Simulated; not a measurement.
**SnO: density, localisation and related maps**

```
Sn O
1.0
     0.00000    0.00000   -3.80668
    -3.80930    0.00000    0.00000
     0.00000   10.37292    0.00000
Sn O
4 4
Cartesian
  0.0000 3.6153 -1.9033
  0.0000 9.0517 -1.9033
  -1.9046 6.7576 0.0000
  -1.9046 1.3212 0.0000
  0.0000 7.9041 0.0000
  0.0000 2.4676 0.0000
  -1.9046 2.4689 -1.9033
  -1.9046 7.9053 -1.9033
```

Space group P4/nmm (the run itself found Pmmn); a cell that goes back to a database of computed crystals (as listed there, or changed since), not necessarily the ambient phase.

Level of theory: DFT r2SCAN, scalar-relativistic, plane waves, PAW.

The density is the valence pseudo-density of a PAW calculation; it isn't the true density close to the nuclei.

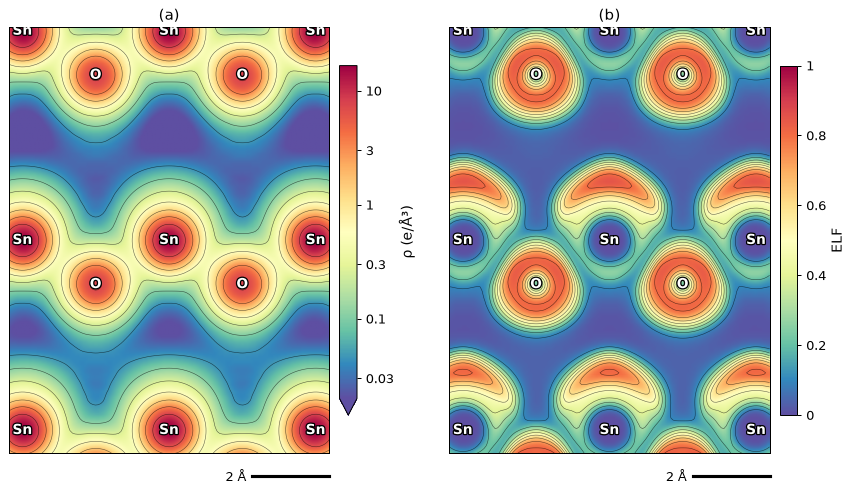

Figure 1. (a) valence electron density; (b) ELF on the (100) plane of the conventional cell.

Describe what can be read from this map.

Answer.
- The plane passes through Sn and O nuclei.
- Sn–O (2.22 Å): the density is about 0.46 e/Å³ at the midpoint; the ELF peaks at about 0.85 in the valence shell of O, 0.6 Å from its nucleus, and is about 0.20 at the midpoint; no localised pair shows between them.
- Between the atoms the lowest density in this plane is 0.01 e/Å³.

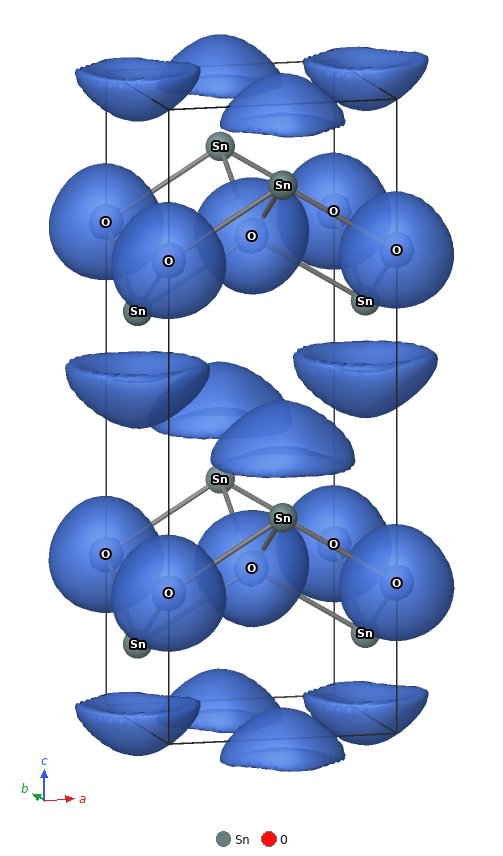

Figure 2. Isosurface of the ELF at 0.6 (blue), seen slightly off an axis. Only the valence region is drawn (cores and ρ < 0.01 e/Å³ removed). Sticks mark near contacts.

Describe the localisation domains.

Answer. The ELF exceeds this value in four lobes on Sn, pointing away from the bonds (lone pairs) and four regions wrapped around O (the valence shell of each), counted in one cell of 8 atoms. Regions shared between cells count once.

Does the calculation give a band gap?

Answer. It is gapped, with a Kohn–Sham gap of 0.87 eV at the computed k-points (the band edges may lie off the mesh, which would make the gap smaller).

Cost: the r2SCAN single point behind this (8 atoms in its input) needed 12 s of wall time on 2 threads of AMD EPYC 9R45 (Zen 5), with a peak memory of 0.98 GiB. The command was `dft run input.yaml --threads 2 --pin off --max-ram 5120MiB --backend cpu --events-out ev --progress --plain --runs-dir out`. The host was shared, and the program was a development build.
